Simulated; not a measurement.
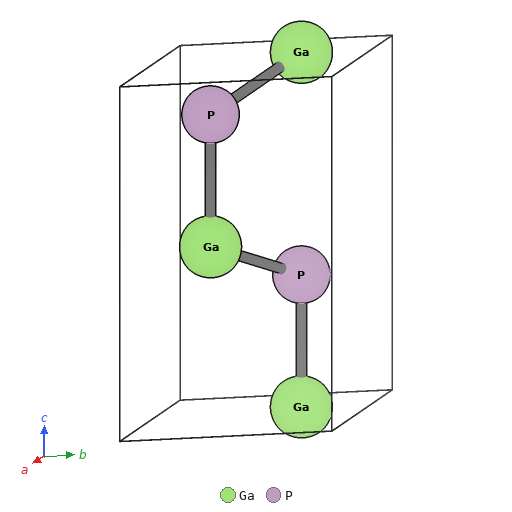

System: GaP, space group P6_3mc (No. 186). The picture shows the cell.

Input of the run:
```
crystal:
  lattice:
    - [3.6992633057, 0.0, 0.0]
    - [-1.8496316529, 3.203655998, 0.0]
    - [0.0, 0.0, 6.1170304375]
  atoms:
    - { symbol: Ga, position: [0.6666666667, 0.3333333333, 0.5005988978] }
    - { symbol: Ga, position: [0.3333333333, 0.6666666667, 0.0005988978] }
    - { symbol: P, position: [0.6666666667, 0.3333333333, 0.8734011022] }
    - { symbol: P, position: [0.3333333333, 0.6666666667, 0.3734011022] }
basis:
  ecutwfc: 420
kpoints:
  mp_grid: { grid: [12, 12, 6] }
hamiltonian:
  xc: pbesol
scf:
  occupations: { method: fixed }
output:
  eigenvalues: true
phonons:
  method: dfpt
  dielectric: true
  rigid_motions: translations
  eigenvectors: true
```

Launched with:
```bash
dft run input.yaml --threads 1 --pin off --max-ram 3072MiB --backend cpu --events-out ev --progress --plain --runs-dir out
```

Method: Born effective charges by linear response at the zone centre, in units of the proton charge, Cartesian axes of the given cell; plane waves with PAW datasets. Level: PBEsol, no spin polarisation.

- wave cutoff: 420 eV
- k mesh: 12×12×6
- occupations: fixed
- pressure: 11 GPa

Predict the mean Born effective charge of each atom. The cases: Ga 1; Ga 2; P 1; P 2.

All are equal in size, 1.88 e, and the charges add up to 0.00 e. Ga 1, Ga 2, P 1 and P 2 are equally anisotropic; for Ga 1: its diagonal components run from 1.82 to 1.99 e. The Born charge xx, in e, is 1.823 for Ga 1, 1.823 for Ga 2, −1.823 for P 1 and −1.823 for P 2. The Born charge zz, in e, is 1.986 for Ga 1, 1.986 for Ga 2, −1.986 for P 1 and −1.986 for P 2.

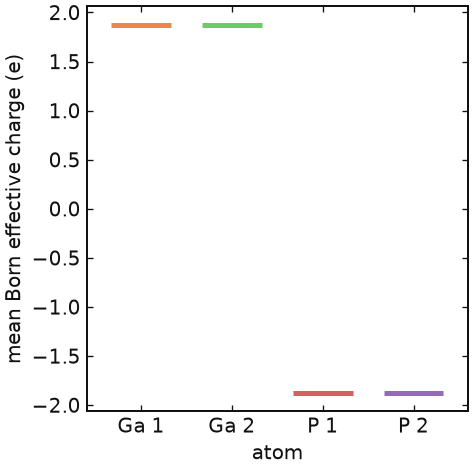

Keep in mind: response not fully shown to be converged on the k mesh.

Time and hardware: the PBEsol phonon run behind this took 8.7 min of wall time on one thread of Arm Neoverse V1, with a peak memory of 1.8 GiB. The host was shared with other jobs. The program was a development build.
